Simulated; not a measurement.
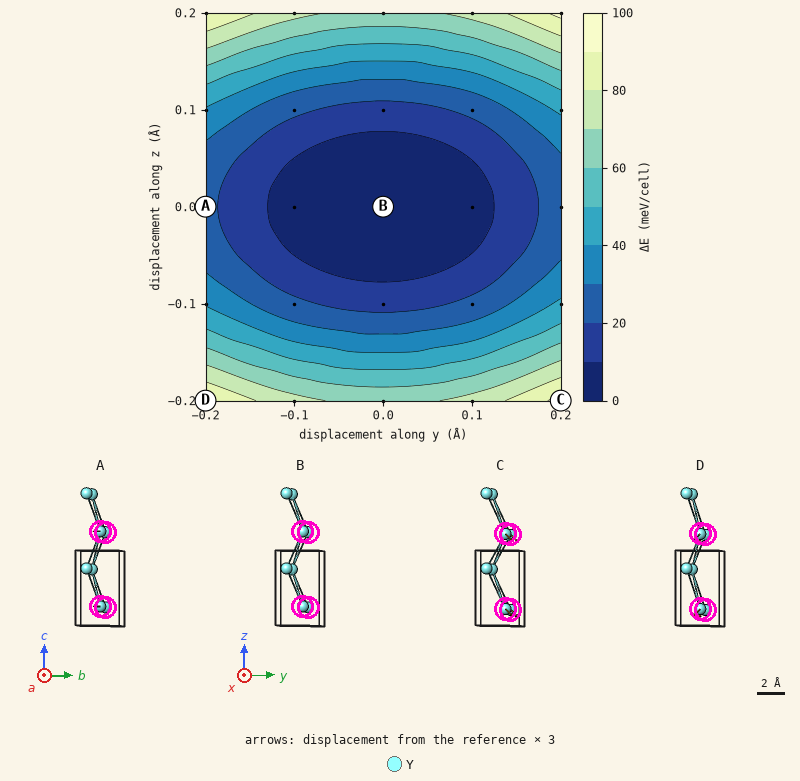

A crystal of Y (P6_3/mmc): a Y atom (one in each cell of 2 atoms) is moved over the plane of the Cartesian directions y and z, all else fixed. The map is interpolated between the computed points (dots). The lettered frames are marked on it. The picture is a ball-and-stick view of the cell of the calculation, repeated 2 × 1 × 2 with one cell outlined, seen nearly along the normal of the scanned plane. The ringed atoms are those of the scanned coordinates. Orange arrows: displacements from the reference.

Theory: DFT PBE, scalar-relativistic, plane waves, PAW. Settings: plane-wave cutoff 420 eV; k-point mesh 18 × 18 × 8; occupations gaussian; smearing width 0.15 eV; no spin polarisation. Energies (free energies at the smearing named) are counted from the cell as listed in its source, which wasn't relaxed.

Question: What does the map show?

Answer: In pairs of (displacement along y (Å); displacement along z (Å)): the lowest computed point lies at (0.00, 0.00) (0.0 meV/cell), the highest at (0.20, −0.20), (0.20, 0.20) (93.0 meV/cell).  Over the ranges scanned the energy rises more along the second axis, the displacement along z. The frames lie at A (−0.20, 0.00): 22.3 meV/cell, B (0.00, 0.00): 0.0 meV/cell, C (0.20, −0.20): 93.0 meV/cell, D (−0.20, −0.20): 90.5 meV/cell.

Run times: 15 of the runs behind this (PBE single point; inputs of 2 atoms) took 6.7 to 30 s of wall time each (median 16 s), on one thread of Arm Neoverse V1 or virtual AMD Turin (Zen 5). Launch command: `dft run input.yaml --threads 1 --pin off --max-ram 2560MiB --backend cpu --events-out ev --progress --plain --runs-dir out`. The hosts were shared, and the program was a development build.
